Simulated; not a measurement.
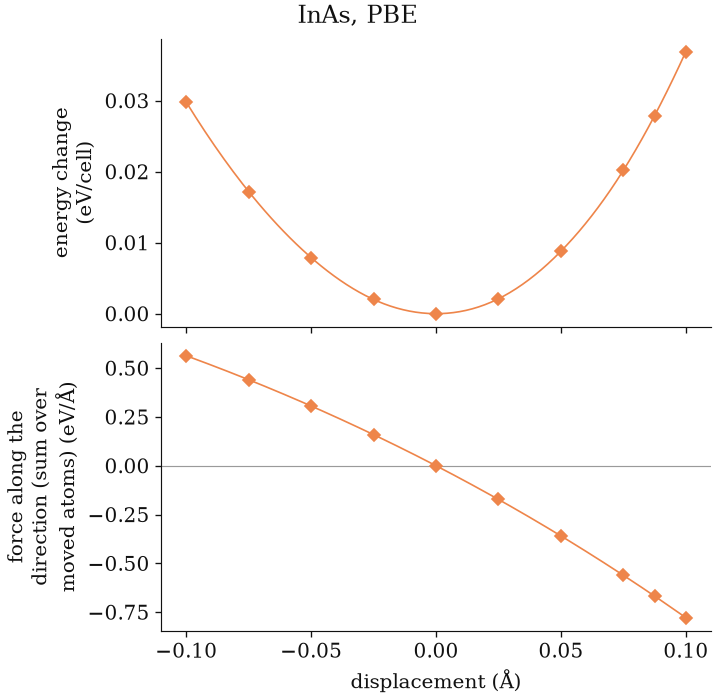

How it was computed, with an electronic-structure code: all atoms of one element of a crystal moved along a line, all else fixed, by plane-wave density functional theory with PAW datasets, free energies less that of the undisturbed cell; scalar-relativistic. Level: PBE, no spin polarisation.

wave cutoff 420 eV; k mesh 16×16×16; occupations Gaussian; smearing width 0.15 eV; k shift (0, 0, 0) (mesh steps); start relaxed; moved element As; direction (0.5774, 0.5774, 0.5774) (Cartesian unit vector).

Structure:
```yaml
crystal:
  lattice:
    - [0.00000, 3.09338, 3.09338]
    - [3.09338, 0.00000, 3.09338]
    - [3.09338, 3.09338, 0.00000]
  atoms:
    - { symbol: In, position: [0.00000, 0.00000, 0.00000] }
    - { symbol: As, position: [0.75000, 0.75000, 0.75000] }
```

Figure. Energy change and force along the direction (sum over moved atoms) against displacement for InAs, space group F-43m (No. 216).

The energy rises on both sides of the starting structure, which is therefore the lowest of these points. The energy change is 0.0298 eV/cell at displacement −0.1000 Å and 0.0369 eV/cell at 0.1000 Å; the lowest computed point is at displacement 0.0000 Å (0.0000 eV/cell), in a single well. The force along the direction (sum over moved atoms) falls from 0.56 eV/Å at displacement −0.1000 Å to −0.78 eV/Å at 0.1000 Å, and changes sign near 0.000 Å. The harmonic force constant k (E = k x²/2 near the start) is 6.63 eV/Å².

Cost: 10 of the runs behind this (PBE single point; inputs of 2 atoms) needed 6.9 to 14 s of wall time each (median 13 s), on one thread of AMD EPYC 9R45 (Zen 5). Launch command: `dft run input.yaml --threads 1 --pin off --max-ram 2560MiB --backend cpu --events-out ev --progress --plain --runs-dir out`. The hosts were shared with other jobs. The program was a development build.
